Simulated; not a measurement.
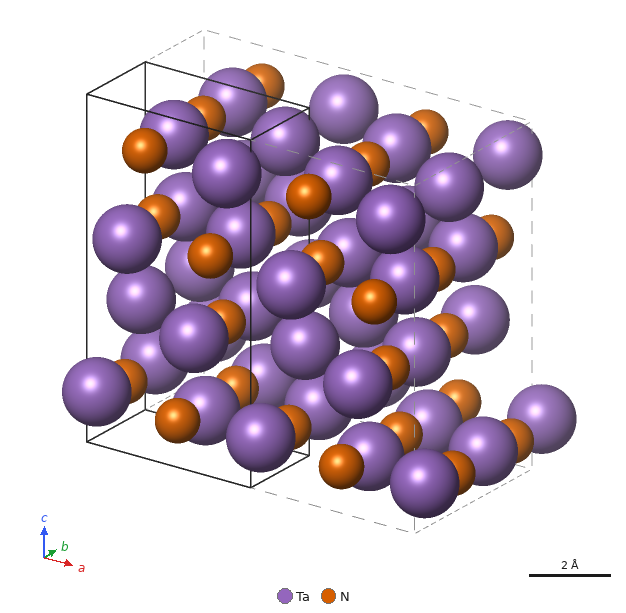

Crystal structure, spheres-only style, seen slightly off an axis. A block of 2×2×1 cells is shown, with one conventional unit cell in solid outline.

Ta4N3, space group Pm (No. 6), a = 4.38 Å, b = 4.38 Å, c = 8.76 Å, α = 90.00°, β = 101.54°, γ = 90.00°.

Results below were computed with an electronic-structure code, DFT r2SCAN, scalar-relativistic, plane waves, PAW; the settings were an energy cutoff of 500 eV, k-points about 0.16 Å⁻¹ apart, Gaussian smearing of 0.15 eV, no spin polarisation.

### Is the electronic structure metallic or gapped?

No gap: in this calculation bands cross the Fermi level.

### Under what pressure is the structure?

The computed pressure is 13.1 GPa (compressed: it would expand). The stress isn't hydrostatic: its largest component is 44.4 GPa in size.

The starting point was a structure listed in the Materials Project. The cell was then strained or its atoms displaced on purpose. An electronic-structure calculation with the program was run on it.

At this level of theory the run's own cell isn't at rest (compressed, at 13 GPa and forces up to 10.3 eV/Å), so its distances can differ from those at equilibrium, the more so the softer the solid.

Time and hardware: the r2SCAN single point behind this (14 atoms in its input) took 93 s of wall time on 2 threads of virtual AMD Turin (Zen 5), with a peak memory of 1.6 GiB. The command was `dft run input.yaml --threads 2 --pin off --max-ram 5120MiB --backend cpu --events-out ev --progress --plain --runs-dir out`. The host was shared, so the time is rough. The program was a development build.
